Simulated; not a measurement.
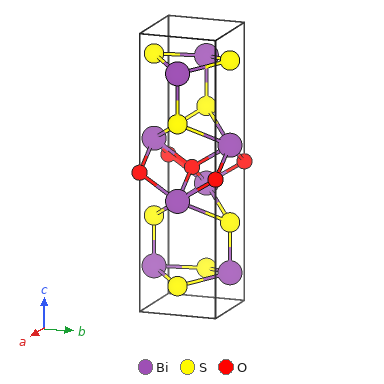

System: Bi₂S₂O, space group P4/nmm (No. 129). The picture shows the conventional cell.

Structure:
```
CELL_PARAMETERS angstrom
3.93365 0.00000 0.00000
0.00000 3.93365 0.00000
0.00000 0.00000 13.86391
ATOMIC_POSITIONS crystal
Bi 0.00000 0.50000 0.86800
Bi 0.50000 0.00000 0.13200
Bi 0.50000 0.00000 0.59088
Bi 0.00000 0.50000 0.40912
S 0.50000 0.00000 0.89567
S 0.00000 0.50000 0.10433
S 0.00000 0.50000 0.68673
S 0.50000 0.00000 0.31327
O 0.00000 0.00000 0.50000
O 0.50000 0.50000 0.50000
```

Method: third-order Birch-Murnaghan fit to density functional energies at scaled volumes of the given relaxed cell, shape and atoms relaxed at each volume (as far as symmetry leaves them free); energies count from the fitted minimum; plane waves with PAW datasets, Γ-centred k mesh. Level: PBEsol, no spin polarisation.

- wave cutoff: 420 eV
- k mesh: 8×8×2
- occupations: Gaussian
- smearing width: 0.02 eV

What does the calculation give for the energy above the minimum against volume? The volume takes the values 20.165, 20.809, 21.453, 22.096, 22.740 Å³/atom.

A third-order Birch–Murnaghan fit gives V0 = 21.44 Å³/atom, B0 = 63.8 GPa and B′ = 5.6. The energy above the minimum is 17.3 meV/atom at volume 20.165 Å³/atom and 13.7 meV/atom at 22.740 Å³/atom; the lowest computed point is at volume 21.453 Å³/atom (−0.1 meV/atom), and no other minimum shows among the points.

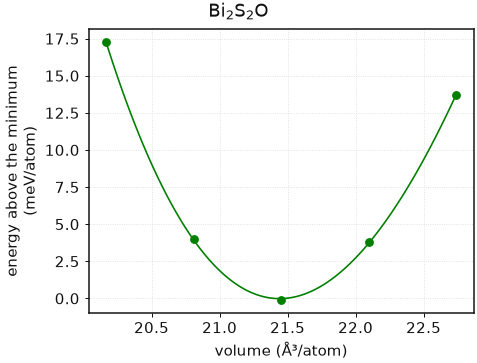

Wall time of the runs with 10 atoms in the input, where recorded: PBEsol fixed-volume relaxation (4 runs), 21 to 22 s each; PBEsol cell relaxation, 24 s. They ran on 2 threads of AMD EPYC 9R45 (Zen 5). Launch command: `dft run input.yaml --threads 2 --pin off --max-ram 5120MiB --backend cpu --events-out ev --progress --plain --runs-dir out`. Each time covers all that its run computed. The hosts were shared, and the program was a development build.
